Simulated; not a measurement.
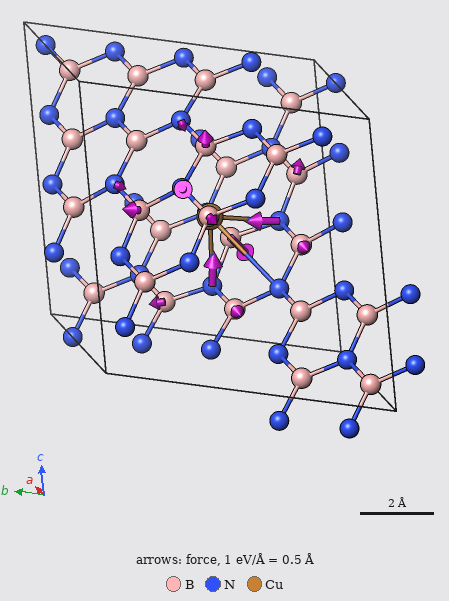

Starting geometry of a defect cell of composition CuB$_{24}$N$_{24}$ (cell charge +1) with the computed forces as purple arrows. A ball-and-stick model of the cell of the calculation (origin shifted), seen from a free direction.

Case: Cu interstitial, charge +1, atoms relaxed at the host's cell.

All numbers below come from DFT PBE+D3(BJ), scalar-relativistic, plane waves, PAW. Settings: plane-wave cutoff 420 eV; k-point mesh 2 × 2 × 2; occupations gaussian; smearing width 0.01 eV; mesh shifted by (0.5, 0.5, 0.5); collinear spin; atoms relaxed in a fixed cell; force threshold 0.025 eV/Å; at most 45 steps.

> What follows when this structure is relaxed?

It isn't relaxed: the largest force vector, on a B atom, is 2.86 eV/Å. The final displacements follow the starting forces only in part (cosine between the two patterns 0.37). After 18 accepted moves (20 points after the start) the energy has fallen by 0.703 eV per cell of the calculation. Largest force component: 2.8 eV/Å at the start, 0.012 eV/Å at the end. The line search rejected the trial step at point 6 of the run, counted from 0. 1 step only repeated the SCF at the same geometry. The forces were under the threshold at step 5 (counted from 0), but the run went on from there. The Cu atom moves most: 0.49 Å roughly along −b. By element the largest moves are Cu 0.49 Å, N 0.17 Å, B 0.09 Å. The lattice vectors keep their values. Some distances before and after: Cu–N 2.366 → 2.037 Å, Cu–N 2.753 → 2.445 Å, B–Cu 2.036 → 2.230 Å, Cu–N 2.036 → 1.943 Å. Among the angles between lasting bonds that change: B–N–Cu 75.7° → 94.1°, B–N–Cu 58.6° → 77.0°, N–Cu–N 145.3° → 128.0°. The program noted that the starting moments weren't kept.

Limits of the set-up: the periodic images lie only 7.9 Å apart, so the values are limited by the cell's size; the cell is charged, on a uniform background, and energies carry no finite-size correction.

A run of the PBE+D3(BJ) relaxation behind this (49 atoms in its input) took 13 min (wall time) on 4 threads of Arm Neoverse V1, with a peak memory of 1.8 GiB. Command: `dft run input.yaml --threads 4 --pin off --max-ram 6144MiB --backend cpu --events-out ev --progress --plain --runs-dir out`. The machine was shared, so the time is rough. The program was a development build.
